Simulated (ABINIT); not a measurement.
# CeO (Fm-3m) in ABINIT: notebook, part 2 of 2

ABINIT 10.8.3 (patched build).

## 3. Single point, PBE, non-collinear spin, ferromagnetic start, spin-orbit coupling

Contents of run.abi:

```
# Pseudopotentials
pp_dirpath "./"
pseudos "Ce.GGA_PBE-dft.xml, O.GGA_PBE-dft.xml"

# Structure
acell 3*1.0
rprim
     0.0000000000     4.6924572545     4.6924572545
     4.6924572545     0.0000000000     4.6924572545
     4.6924572545     4.6924572545     0.0000000000
ntypat 2
znucl 58 8
natom 2
typat 1 2
xred
     0.0000000000     0.0000000000     0.0000000000
     0.5000000000     0.5000000000     0.5000000000

# Plane-wave basis
ecut 16.0
pawecutdg 32.0
pawxcdev 0

# k points
kptopt 3
ngkpt 4 4 4
nshiftk 1
shiftk 0.0 0.0 0.0

# Exchange and correlation
ixc 11

# Bands and occupations
nband 34
occopt 3
tsmear 0.00183747

# Spin
nsppol 1
nspinor 2
nspden 4
spinat
     1.0000000000     0.0000000000     0.0000000000
     0.0000000000     0.0000000000     0.0000000000
nsym 1
pawspnorb 1

# SCF cycle
nstep 80
tolvrs 1.0e-9

# Output
iomode 3
prtwf 0
prteig 0
prtebands 0
enunit 2
prtden 1
prtvha 1
prtvclmb 1
prtpot 1
```

Potentials or basis: unnamed-code PAW PBE default generated set, frozen core.

On the command line:

```console
$ abinit run.abi > log 2>&1
```

run.abo:

```text
[... set-up lines left out ...]
 ETOT  1  -55.452043733249    -5.545E+01 1.197E+00 9.273E+00 9.632E-02 9.632E-02
 ETOT  2  -55.646552532058    -1.945E-01 3.049E-01 3.018E+01 4.334E-01 5.297E-01
 ETOT  3  -55.563320884326     8.323E-02 2.050E-01 1.604E+00 4.614E-01 6.829E-02
 ETOT  4  -55.572331475436    -9.011E-03 1.267E-01 5.720E-01 3.604E-03 6.472E-02
 ETOT  5  -55.570847903929     1.484E-03 7.381E-02 1.304E-01 3.172E-02 3.300E-02
 ETOT  6  -55.571031672514    -1.838E-04 8.323E-02 5.842E-02 1.305E-02 1.995E-02
 ETOT  7  -55.571075513780    -4.384E-05 2.790E-02 1.615E-02 1.814E-02 1.812E-03
 ETOT  8  -55.571062004883     1.351E-05 4.418E-02 2.535E-03 9.932E-04 8.192E-04
 ETOT  9  -55.571060957707     1.047E-06 2.226E-02 1.759E-04 6.151E-04 2.283E-04
 ETOT 10  -55.571061146995    -1.893E-07 1.846E-02 4.404E-05 1.422E-04 1.532E-04
 ETOT 11  -55.571061234744    -8.775E-08 1.199E-02 1.084E-06 2.167E-04 2.786E-04
 ETOT 12  -55.571061269365    -3.462E-08 8.304E-03 3.202E-07 1.205E-04 1.581E-04
 ETOT 13  -55.571061274547    -5.182E-09 5.110E-03 2.198E-07 1.031E-04 5.505E-05
 ETOT 14  -55.571061274918    -3.706E-10 3.295E-03 3.440E-08 2.959E-05 2.546E-05
 ETOT 15  -55.571061275052    -1.343E-10 4.667E-03 1.224E-08 1.761E-05 7.851E-06
 ETOT 16  -55.571061275118    -6.568E-11 1.225E-03 1.465E-09 7.587E-06 1.486E-06
 ETOT 17  -55.571061275116     2.103E-12 5.038E-03 3.106E-10 7.107E-07 7.758E-07

 At SCF step   17       nres2   =  3.11E-10 < tolvrs=  1.00E-09 =>converged.

 Cartesian components of stress tensor (hartree/bohr^3)
  sigma(1 1)= -5.71057982E-05  sigma(3 2)=  9.06700861E-11
  sigma(2 2)= -5.71054056E-05  sigma(3 1)= -1.21393317E-10
  sigma(3 3)= -5.71057010E-05  sigma(2 1)= -1.31102212E-10

--- !ResultsGS
iteration_state: {dtset: 1, }
comment   : Summary of ground state results
lattice_vectors:
- [  0.0000000,   4.6924573,   4.6924573, ]
- [  4.6924573,   0.0000000,   4.6924573, ]
- [  4.6924573,   4.6924573,   0.0000000, ]
lattice_lengths: [   6.63614,    6.63614,    6.63614, ]
lattice_angles: [ 60.000,  60.000,  60.000, ] # degrees, (23, 13, 12)
lattice_volume:   2.0664789E+02
convergence: {deltae:  2.103E-12, res2:  3.106E-10, residm:  5.038E-03, diffor: null, }
etotal    :  -5.55710613E+01
entropy   :   0.00000000E+00
fermie    :   3.59492543E-01
cartesian_stress_tensor: # hartree/bohr^3
- [ -5.71057982E-05,  -1.31102212E-10,  -1.21393317E-10, ]
- [ -1.31102212E-10,  -5.71054056E-05,   9.06700861E-11, ]
- [ -1.21393317E-10,   9.06700861E-11,  -5.71057010E-05, ]
pressure_GPa:   1.6801E+00
xred      :
- [  0.0000E+00,   0.0000E+00,   0.0000E+00, Ce]
- [  5.0000E-01,   5.0000E-01,   5.0000E-01,  O]
cartesian_forces: # hartree/bohr
- [  5.44252633E-08,   1.65741498E-08,   1.49236762E-08, ]
- [ -5.44252633E-08,  -1.65741498E-08,  -1.49236762E-08, ]
force_length_stats: {min:   5.88177510E-08, max:   5.88177510E-08, mean:   5.88177510E-08, }
...

 Integrated electronic and magnetization densities in atomic spheres:
 ------------------------------------------------------------------------------------------------------------
 Radius=ratsph(iatom), smearing ratsm=  0.0000. mag(i)=approximate local magnetic moment.
    Atom    Radius     Total density      |mag|      mag(x)      mag(y)      mag(z)    mag(theta)  mag(phi)
    1 Ce   2.63806        9.514527      0.000001   -0.000001   -0.000000   -0.000000    0.000000    0.000000
    2  O   1.79524        5.676056      0.000001    0.000001    0.000000   -0.000000    0.000000    0.000000
 ------------------------------------------------------------------------------------------------------------
 Total magnetization (spheres)
 (cart.coord.)                                      0.000000   -0.000000   -0.000000
 (sph.coord.)                           0.000000                                        0.000000    0.000000
 Total magnetization (exact)
 (cart.coord.)                                     -0.000000   -0.000000   -0.000000
 (sph.coord.)                           0.000001                                        0.000000    0.000000

================================================================================

 ----iterations are completed or convergence reached----

 Mean square residual over all n,k,spin=   79.132E-07; max=  50.385E-04
 reduced coordinates (array xred) for    2 atoms
       0.000000000000      0.000000000000      0.000000000000
       0.500000000000      0.500000000000      0.500000000000
 rms dE/dt=  2.9834E-07; max dE/dt=  2.2678E-07; dE/dt below (all hartree)
    1      -0.000000229116     -0.000000427123     -0.000000439542
    2       0.000000066488      0.000000223711      0.000000226781

 cartesian coordinates (angstrom) at end:
    1      0.00000000000000     0.00000000000000     0.00000000000000
    2      2.48314144053327     2.48314144053327     2.48314144053327

 cartesian forces (hartree/bohr) at end:
    1      0.00000005442526     0.00000001657415     0.00000001492368
    2     -0.00000005442526    -0.00000001657415    -0.00000001492368
 frms,max,avg= 3.3958444E-08 5.4425263E-08   1.351E-08  9.162E-09  8.166E-09 h/b

 cartesian forces (eV/Angstrom) at end:
    1      0.00000279865956     0.00000085227705     0.00000076740629
    2     -0.00000279865956    -0.00000085227705    -0.00000076740629
 frms,max,avg= 1.7462134E-06 2.7986596E-06   6.946E-07  4.711E-07  4.199E-07 e/A
 length scales=  1.000000000000  1.000000000000  1.000000000000 bohr
              =  0.529177210544  0.529177210544  0.529177210544 angstroms
 Fermi (or HOMO) energy (hartree) =   0.35949   Average Vxc (hartree)=  -0.43858
 Eigenvalues (hartree) for nkpt=  64  k points:
 kpt#   1, nband= 34, wtk=  0.01563, kpt=  0.0000  0.0000  0.0000 (reduced coord)
  -0.92167   -0.92167   -0.34861   -0.34861   -0.32017   -0.32017   -0.22052   -0.22052
  -0.22052   -0.22052    0.18617    0.18617    0.19099    0.19099    0.19099    0.19099
   0.35503    0.35503    0.39295    0.39295    0.39295    0.39295    0.39403    0.39403
   0.39925    0.39928    0.39946    0.39979    0.40484    0.40541    0.40758    0.40759
   0.40791    0.40888
      occupation numbers for kpt#   1
   1.00000    1.00000    1.00000    1.00000    1.00000    1.00000    1.00000    1.00000
   1.00000    1.00000    1.00000    1.00000    1.00000    1.00000    1.00000    1.00000
   0.91903    0.91902    0.00000    0.00000    0.00000    0.00000    0.00000    0.00000
   0.00000    0.00000    0.00000    0.00000    0.00000    0.00000    0.00000    0.00000
   0.00000    0.00000
 prteigrs : prtvol=0 or 1, do not print more k-points.

 Fermi (or HOMO) energy (eV) =   9.78229   Average Vxc (eV)= -11.93436
 Eigenvalues (   eV  ) for nkpt=  64  k points:
 kpt#   1, nband= 34, wtk=  0.01563, kpt=  0.0000  0.0000  0.0000 (reduced coord)
 -25.08005  -25.08005   -9.48625   -9.48624   -8.71237   -8.71237   -6.00056   -6.00056
  -6.00056   -6.00056    5.06589    5.06589    5.19711    5.19711    5.19711    5.19712
   9.66083    9.66083   10.69271   10.69271   10.69275   10.69280   10.72216   10.72221
  10.86426   10.86485   10.86988   10.87884   11.01622   11.03186   11.09086   11.09109
  11.09976   11.12619
 prteigrs : prtvol=0 or 1, do not print more k-points.

--- !EnergyTerms
iteration_state     : {dtset: 1, }
comment             : Components of total free energy in Hartree
kinetic             :  2.03045061850503E+01
hartree             :  6.96290783872714E+00
xc                  : -1.10367487495849E+01
Ewald energy        : -5.23284846024224E+01
psp_core            :  4.62190481302110E+00
local_psp           : -2.41708819369650E+01
PAW spherical_terms :  7.62202461472838E-02
internal            : -5.55705762060265E+01
'-kT*entropy'       : -4.86005438951692E-04
total_energy        : -5.55710622114655E+01
total_energy_eV     : -1.51216563793563E+03
...

--- !EnergyTermsDC
iteration_state     : {dtset: 1, }
comment             : '"Double-counting" decomposition of free energy'
band_energy         : -2.50789499365795E+00
Ewald energy        : -5.23284846024224E+01
psp_core            :  4.62190481302110E+00
xc_dc               : -5.27045211843840E+00
PAW spherical_terms : -8.56483681790827E-02
internal            : -5.55705752696768E+01
'-kT*entropy'       : -4.86005438951692E-04
total_energy_dc     : -5.55710612751157E+01
total_energy_dc_eV  : -1.51216561245625E+03
...

--- !EnergyTermsWithPAWCore
iteration_state     : {dtset: 1, }
comment             : 'Components of total free energy, including PAW core contributions'
Total energy        : -8.54099135271971E+03
Total energy DC     : -8.54099135178336E+03
Total energy (eV)   : -2.32412214622440E+05
Total energy DC (eV): -2.32412214596960E+05
...

 Cartesian components of stress tensor (hartree/bohr^3)
  sigma(1 1)= -5.71057982E-05  sigma(3 2)=  9.06700861E-11
  sigma(2 2)= -5.71054056E-05  sigma(3 1)= -1.21393317E-10
  sigma(3 3)= -5.71057010E-05  sigma(2 1)= -1.31102212E-10

-Cartesian components of stress tensor (GPa)         [Pressure=  1.6801E+00 GPa]
- sigma(1 1)= -1.68011059E+00  sigma(3 2)=  2.66760603E-06
- sigma(2 2)= -1.68009904E+00  sigma(3 1)= -3.57151469E-06
- sigma(3 3)= -1.68010773E+00  sigma(2 1)= -3.85716024E-06

== END DATASET(S) ==============================================================
================================================================================

 -outvars: echo values of variables after computation  --------
            acell      1.0000000000E+00  1.0000000000E+00  1.0000000000E+00 Bohr
           etotal     -5.5571061275E+01
            fcart      5.4425263291E-08  1.6574149766E-08  1.4923676217E-08
                      -5.4425263291E-08 -1.6574149766E-08 -1.4923676217E-08
            rprim      0.0000000000E+00  4.6924572545E+00  4.6924572545E+00
                       4.6924572545E+00  0.0000000000E+00  4.6924572545E+00
                       4.6924572545E+00  4.6924572545E+00  0.0000000000E+00
           strten     -5.7105798194E-05 -5.7105405562E-05 -5.7105700976E-05
                       9.0670086116E-11 -1.2139331678E-10 -1.3110221188E-10
           xangst      0.0000000000E+00  0.0000000000E+00  0.0000000000E+00
                       2.4831414405E+00  2.4831414405E+00  2.4831414405E+00
             xred      0.0000000000E+00  0.0000000000E+00  0.0000000000E+00
                       5.0000000000E-01  5.0000000000E-01  5.0000000000E-01
 Calculation completed.
```

It took 6 min on 1 thread of Arm Neoverse V1, shared host; peak memory 0.7 GiB.

What came out:

- Free energy: -1512.1656 eV
- Pressure: 1.7 GPa
- Band gap on the k mesh: none (metal or under the smearing width)
- Net moment: 0.00 μB per cell
- Valence electrons inside the program's atomic spheres: Ce 9.51; O 5.68

Moments on the atoms (μB; x, y, z):
```
Ce  0.00 0.00 0.00
O   0.00 0.00 0.00
```

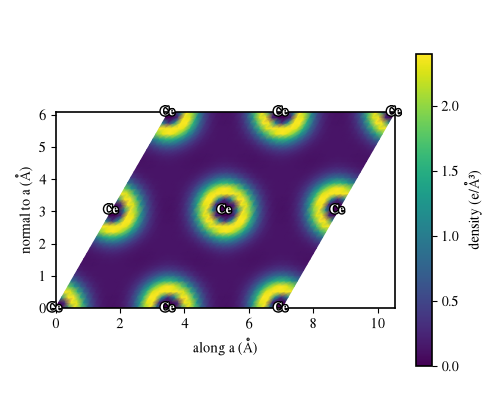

Electron density as the program wrote it (valence pseudo-density with compensation charges) in the ac plane at y = 0.000 (fractional), which holds Ce.

Caveat: the k mesh is coarse (spacing up to 0.55 Å⁻¹), so the values aren't converged; the magnetic or orbital state may not be the lowest; without U or exact exchange the open f shell lies at the Fermi level, which spoils levels, moments and volumes. The state reached can hang on the start; a lower one may exist.
